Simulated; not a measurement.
A series of calculations on YAu

Part 1: Vibrations

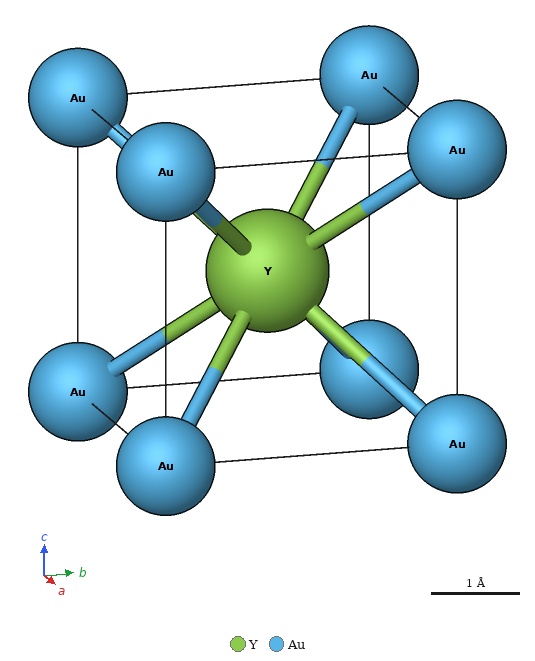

Normal modes of a crystal of YAu relaxed at 2 GPa, space group Pm-3m (No. 221), at the zone centre. The picture is a ball-and-stick view of the cell of the calculation, seen slightly off an axis.

The calculation used DFT LDA, scalar-relativistic, plane waves, PAW.

Input file:
```yaml
crystal:
  lattice:
    - [3.4932049945, 0.0, 0.0]
    - [0.0, 3.4932049945, 0.0]
    - [0.0, 0.0, 3.4932049945]
  atoms:
    - { symbol: "Y", position: [0.5, 0.5, 0.5] }
    - { symbol: Au, position: [0.0, 0.0, 0.0] }
basis:
  ecutwfc: 420
kpoints:
  mp_grid: { grid: [12, 12, 12] }
hamiltonian:
  xc: lda
scf:
  occupations: { method: fermi_dirac, width: 0.15 }
output:
  eigenvalues: true
phonons:
  method: dfpt
  eigenvectors: true
```

Command:
```bash
dft run input.yaml --threads 1 --pin off --max-ram 3072MiB --backend cpu --events-out ev --progress --plain --runs-dir out
```

The frequencies depend somewhat on the k-mesh and the smearing.

Question: Give the spectrum at this point.

Answer: The calculation's cell holds 2 atoms, so there are 3 optical modes, in 1 level. The optical modes span T₁u. No level is unstable.

```
level  symmetry  frequency (cm⁻¹)         activity
    1       T₁u               116  infrared-active
```

In this calculation the crystal has no gap, so free carriers would screen its infrared response.

The displacement patterns (one member of each degenerate set):

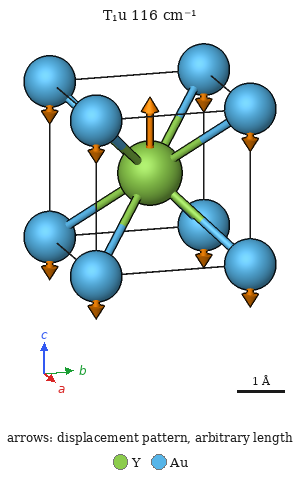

Part 2: One mode

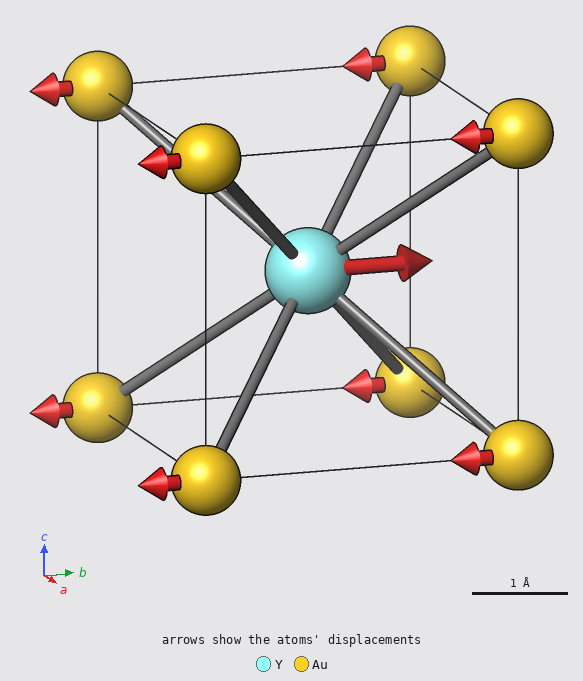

One vibrational mode of a crystal of YAu at the zone centre. The red arrows give the relative displacements of the atoms. The picture is a ball-and-stick view of the cell of the calculation, seen slightly off an axis.

All numbers below come from DFT LDA, scalar-relativistic, plane waves, PAW.

Input file:
```yaml
crystal:
  lattice:
    - [3.5147335886, 0.0, 0.0]
    - [0.0, 3.5147335886, 0.0]
    - [0.0, 0.0, 3.5147335886]
  atoms:
    - { symbol: "Y", position: [0.5, 0.5, 0.5] }
    - { symbol: Au, position: [0.0, 0.0, 0.0] }
basis:
  ecutwfc: 420
kpoints:
  mp_grid: { grid: [12, 12, 12] }
hamiltonian:
  xc: lda
scf:
  occupations: { method: fermi_dirac, width: 0.15 }
output:
  eigenvalues: true
phonons:
  method: dfpt
  eigenvectors: true
```

Command:
```bash
dft run input.yaml --threads 1 --pin off --max-ram 3072MiB --backend cpu --events-out ev --progress --plain --runs-dir out
```

The frequencies depend somewhat on the k-mesh and the smearing.

Give the symmetry, activity and frequency of this mode.

Answer. This is the T₁u mode (triply degenerate; one member of the set is drawn) at 110 cm⁻¹, the only optical level, infrared-active by symmetry. The Y sublattice moves against the Au sublattice, along b; the kinetic energy is shared as Y 69 %, Au 31 %. In this calculation the crystal has no gap, so free carriers would screen its infrared response.

Part 3: One mode

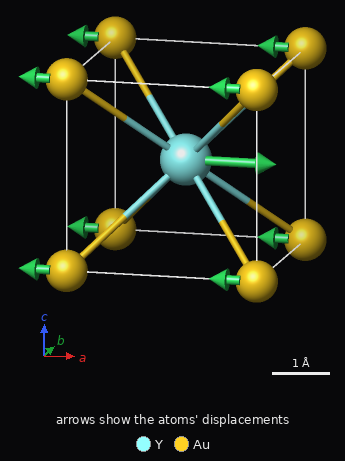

One vibrational mode of a crystal of YAu at 0.98 times its rest volume at the zone centre. The green arrows are the displacements of the atoms (eigenvector over the root of the mass), of arbitrary overall length and sign. A ball-and-stick model of the cell of the calculation, seen slightly off an axis.

These are results of an electronic-structure code, DFT LDA, scalar-relativistic, plane waves, PAW, not measurements.

Input
```yaml
crystal:
  lattice:
    - [3.4911440618, 0.0, 0.0]
    - [0.0, 3.4911440618, 0.0]
    - [0.0, 0.0, 3.4911440618]
  atoms:
    - { symbol: "Y", position: [0.5, 0.5, 0.5] }
    - { symbol: Au, position: [0.0, 0.0, 0.0] }
basis:
  ecutwfc: 420
kpoints:
  mp_grid: { grid: [12, 12, 12] }
hamiltonian:
  xc: lda
scf:
  occupations: { method: fermi_dirac, width: 0.15 }
output:
  eigenvalues: true
phonons:
  method: dfpt
  eigenvectors: true
```

Command:
```bash
dft run input.yaml --threads 1 --pin off --max-ram 3072MiB --backend cpu --events-out ev --progress --plain --runs-dir out
```

The frequencies depend somewhat on the k-mesh and the smearing.

Describe the mode and give its frequency.

This is the T₁u mode (triply degenerate; one member of the set is drawn) at 3.51 THz, the only optical level, infrared-active by symmetry. The Y sublattice moves against the Au sublattice, along a; the kinetic energy is shared as Y 69 %, Au 31 %. In this calculation the crystal has no gap, so free carriers would screen its infrared response.

Run times: 3 timed runs behind this (LDA phonon) took 40 to 41 s of wall time each, on one thread of Arm Neoverse V1. The hosts were shared, so the times are rough. The program was a development build.
